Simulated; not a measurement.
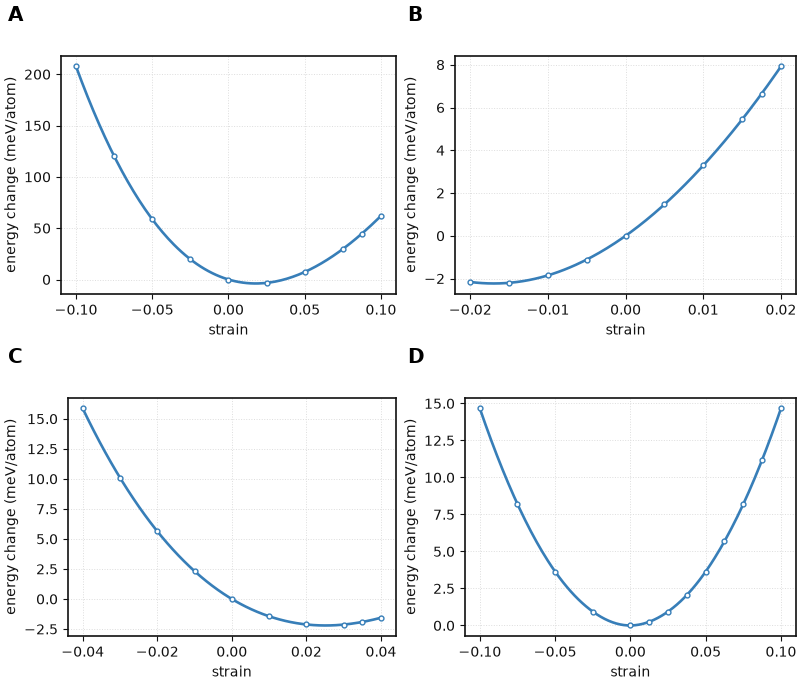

Each panel shows the energy change against strain for one of these solids: KI, Fm-3m (No. 225), 43.8 Å³/atom, strain pattern [0, 1, 0, 0, 0, 0]; Li₂O, Fm-3m (No. 225), 8.2 Å³/atom, strain pattern [0, 0, 0, 1, 0, 0]; Sc, P6_3/mmc (No. 194), 25.0 Å³/atom, strain pattern [0, 0, 1, 0, 0, 0]; ZrS₂, P-3m1 (No. 164), 22.3 Å³/atom, strain pattern [1, 0, 0, 0, 0, 0].

Calculation: homogeneous strain of a crystal along one Voigt pattern with engineering shear, fractional coordinates fixed, by plane-wave density functional theory with PAW datasets, free energies less that of the undisturbed cell, pressure positive in compression; scalar-relativistic. Level: PBE, no spin polarisation.

Q: Match the panels to the solids.

A: A is ZrS₂ (energy change from −3 meV/atom to 208 meV/atom); B is Sc (energy change from −2.20 meV/atom to 7.92 meV/atom); C is KI (energy change from −2.13 meV/atom to 15.86 meV/atom); D is Li₂O (energy change from 0.00 meV/atom to 14.66 meV/atom).

For KI, limits of the calculation: reference crystal is not relaxed.

For Li₂O, limits of the calculation: reference crystal is not relaxed.

For Sc, limits of the calculation: reference crystal is not relaxed.

For ZrS₂, limits of the calculation: gap closes along the scan on a mesh chosen for the insulator; reference crystal is not relaxed.

Timing: 38 of the runs behind this (PBE single point; inputs of 2 to 3 atoms) needed 0.75 to 16 s of wall time each (median 4.8 s), on one thread of Arm Neoverse V1. Launch command: `dft run input.yaml --threads 1 --pin off --max-ram 2560MiB --backend cpu --events-out ev --progress --plain --runs-dir out`. The hosts were shared with other jobs. The program was a development build.
